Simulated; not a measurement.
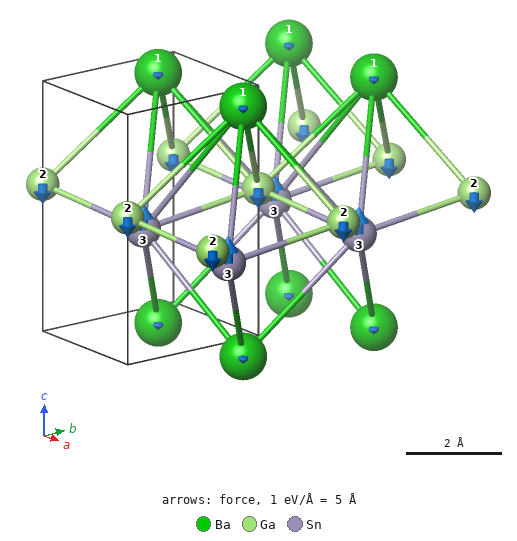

Starting geometry of solid BaGaSn (set up in P3m1) (coarse preliminary run) with the computed forces as blue arrows. A ball-and-stick model of the cell of the calculation, repeated 2 × 2 × 1 with one cell outlined, seen slightly off an axis.

Case: 2 of 2 H taken out, relaxed.

Method: DFT PBE, scalar-relativistic, plane waves, PAW.

The input:
```yaml
crystal:
  lattice:
    - [4.6022829636, 0.0, 0.0]
    - [-2.3011414818, 3.9856939618, 0.0]
    - [0.0, 0.0, 5.3728561119]
  atoms:
    - { symbol: Ba, position: [0.3333333333, 0.6666666667, -3.05631e-05] }
    - { symbol: Ga, position: [0.0, 0.0, 0.5872129799] }
    - { symbol: Sn, position: [0.6666666667, 0.3333333333, 0.4568469629] }
basis:
  ecutwfc: 420
kpoints:
  mp_grid: { grid: [6, 6, 4] }
hamiltonian:
  xc: pbe
scf:
  occupations: { method: gaussian, width: 0.1 }
output:
  forces: true
  stress: true
  eigenvalues: true
relax:
  adjacent_minimum: "off"
  f_tol: 0.0325
  max_steps: 70
  cell: { stress_tol: 0.24 }
```

Run as
```bash
dft run input.yaml --threads 2 --pin off --max-ram 5120MiB --backend cpu --events-out ev --progress --plain --runs-dir out
```

**Is this structure relaxed? If not, where do the atoms go?**

It isn't relaxed: the largest force vector, on Sn3, is 0.12 eV/Å. The atoms end up moving mostly along the starting forces (cosine between the two patterns 0.99). Sn3 moves most relative to the cell: 0.058 Å along +c. Largest moves by element: Sn 0.058 Å, Ga 0.049 Å, Ba 0.009 Å. The volume changes by −0.6 %, with a = b 4.602 → 4.677 Å (+1.6 %), c 5.373 → 5.171 Å (−3.7 %). Some distances before and after: Ba1–Sn3 3.947 → 3.848 Å, Ba1–Sn3 (another image) 3.617 → 3.632 Å, Ga2–Sn3 2.748 → 2.759 Å, Ba1–Ga2 3.461 → 3.467 Å. Bond angles that change, for instance: Ba1–Ga2–Sn3 78.0° → 75.4°, Sn3–Ga2–Sn3 113.7° → 115.9°. The space group stays P3m1 (No. 156). The energy falls by 22.2 meV per cell of the calculation in 2 accepted moves (3 points after the start). Largest force component: 0.12 eV/Å at the start, 0.0073 eV/Å at the end. The pressure goes from 0.04 to −0.02 GPa. At 1 point the geometry stayed and the basis and grid were re-selected for the new cell (energy shift of 0.1 meV per cell of the calculation at most each time). Cost: 15 s on 2 threads of Arm Neoverse V1 (shared host), peak memory 0.39 GiB.
